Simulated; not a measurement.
## Electronic structure of Yb2CdSe4 in real space

Yb2CdSe4, 56 atoms, a = 11.70 Å, b = 11.70 Å, c = 11.70 Å, α = 90.00°, β = 90.00°, γ = 90.00°.

Space group Fd-3m; not relaxed (largest force 0.8 eV/Å); computed without spin polarisation; no Hubbard U on the f states and no spin–orbit coupling.

Method: DFT, PAW plane waves, r2SCAN.

In a PAW calculation such maps are meaningful between the atoms, not at the nuclei.

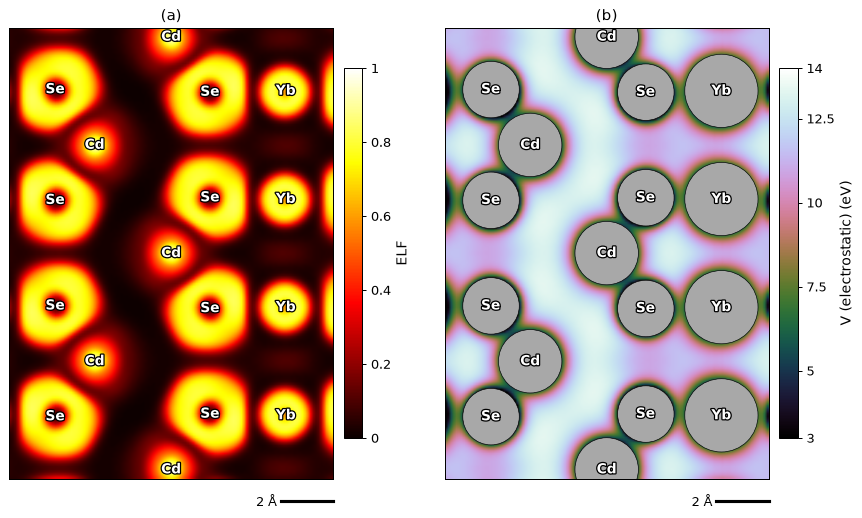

Figure 1. (a) electron localisation function; (b) electrostatic potential (local pseudopotential plus Hartree) felt by an electron on the (110) plane of the conventional cell. Grey discs cover the atomic cores in the potential map.

> What do the fields say about this system?

- The plane passes through Cd, Yb and Se nuclei.
- Cd–Se (2.59 Å): the ELF is about 0.35 at the midpoint and 0.15 at its lowest between the atoms.
- Yb–Se (2.89 Å): the ELF is about 0.35 at the midpoint.
- The features right at Cd and Yb lie inside the PAW spheres, where the map follows smoothed inner orbitals and isn't to be read closely.
- Outside the cores the potential energy rises away from the atoms and is highest about 2.1 Å from the nearest atoms; its zero is arbitrary.

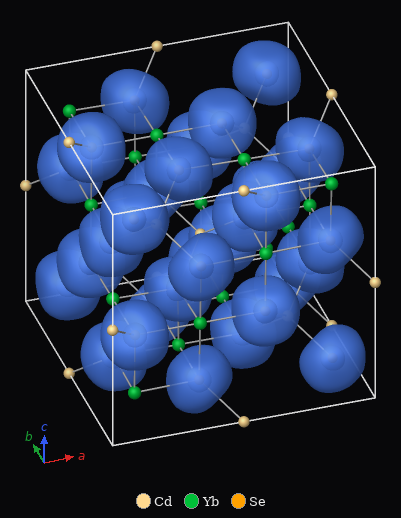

Figure 2. Isosurface of the electron localisation function at 0.6 (blue), seen at an oblique angle. Core shells are left out. Sticks mark near contacts.

> Identify the bonds, lone pairs and shells in this picture.

The surface consists of 32 regions wrapped around Se (the valence shell of each), counted in one cell of 56 atoms. Any copies at cell faces, edges or corners count once.

> Does the calculation give a band gap?

It has no gap at the Fermi level in this calculation; for some compounds with open d or f shells that is a failure of the functional, or of the magnetic order tried, and not a property.

> How much charge does the calculation move between the atoms?

Electrons move from Cd and Yb towards Se. Bader charges: Cd +0.88, Yb +1.71 and Se −1.08 e.

Time and hardware: the run behind this (14 atoms in its input) needed 4.3 min (wall time) on one thread (processor not recorded). The program was a development build.
